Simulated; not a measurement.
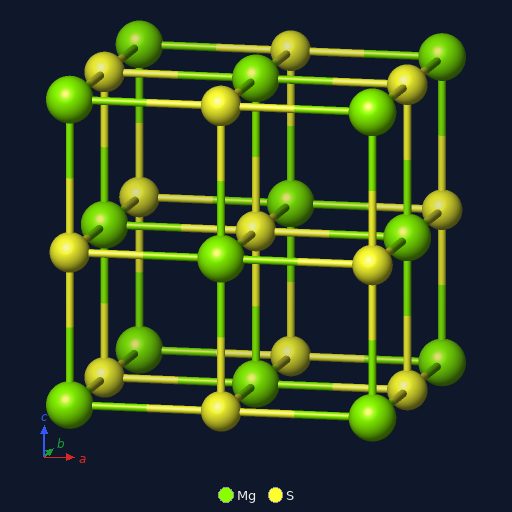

System: MgS, space group Fm-3m (No. 225). The picture shows the conventional cell.

Input file:
```
crystal:
  lattice:
    - [0.0, 2.5103794373, 2.5103794373]
    - [2.5103794373, 0.0, 2.5103794373]
    - [2.5103794373, 2.5103794373, 0.0]
  atoms:
    - { symbol: Mg, position: [0.0, 0.0, 0.0] }
    - { symbol: S, position: [0.5, 0.5, 0.5] }
basis:
  ecutwfc: 420
kpoints:
  mp_grid: { grid: [8, 8, 8] }
hamiltonian:
  xc: pbesol
scf:
  occupations: { method: fixed }
output:
  eigenvalues: true
phonons:
  method: dfpt
  dielectric: true
  rigid_motions: translations
  eigenvectors: true
```

Launched with:
```bash
dft run input.yaml --threads 1 --pin off --max-ram 1228MiB --backend cpu --events-out ev --progress --plain --runs-dir out
```

Method: optical phonons of an insulator on the approach to the zone centre along x, y and z with the field of polar modes, imaginary frequencies are negative; plane waves with PAW datasets. Level: PBEsol, no spin polarisation.

```csv
setting,value
wave cutoff,420 eV
k mesh,8×8×8
occupations,fixed
pressure,9 GPa
```

Predict the polar optical modes, transverse and longitudinal, approaching the zone centre along x.

The transverse (TO, twofold) lines lie at 307.4 and the longitudinal (LO) ones at 440.6 cm⁻¹, the same along x, y and z by the cubic symmetry.

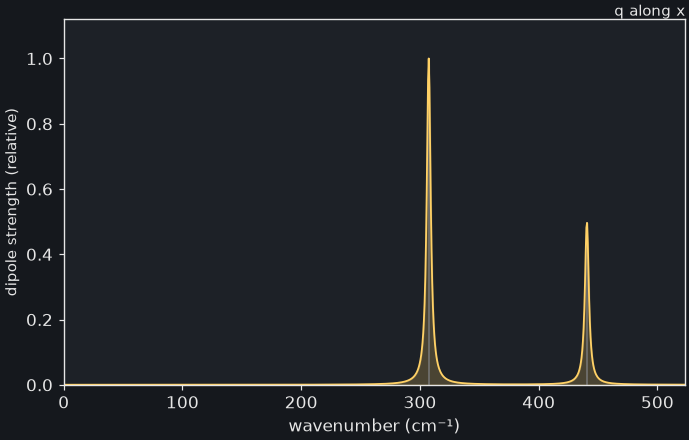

Lines are broadened by Lorentzians of 4 cm⁻¹ full width; the spectrum is scaled to its strongest line.

Cost: the PBEsol phonon run behind this took 12 s of wall time on one thread (processor not recorded). The program was a development build.
